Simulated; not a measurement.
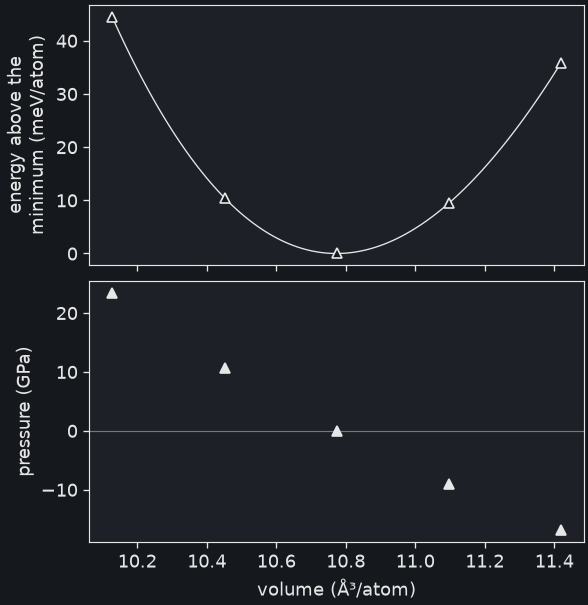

Plotted: energy above the minimum and pressure against volume for TaN, space group Fm-3m (No. 225).

Cell as given: a = 3.123 Å, b = 3.123 Å, c = 3.123 Å, α = 60.00°, β = 60.00°, γ = 60.00°; 2 atoms.

How it was computed, with an electronic-structure code: third-order Birch-Murnaghan fit to density functional energies at scaled volumes of the given relaxed cell, shape and atoms relaxed at each volume (as far as symmetry leaves them free); energies count from the fitted minimum; plane waves with PAW datasets, Γ-centred k mesh. Level: PBE, no spin polarisation.

wave cutoff 420 eV; k mesh 16×16×16; occupations Gaussian; smearing width 0.1 eV.

Tabulate the plotted points.

```tsv
volume (Å³/atom)	energy above the minimum (meV/atom)	pressure (GPa)
10.127	44.5	23.38
10.451	10.5	10.73
10.774	0.0	0.00
11.097	9.5	-9.12
11.420	35.9	-16.86
```

Cost: 5 of the runs behind this (inputs of 2 atoms) needed 3.7 to 5.5 s of wall time each (median 3.8 s), on 1 to 2 threads of Arm Neoverse V1 or Arm Neoverse V2. The hosts were shared, and the program was a development build.
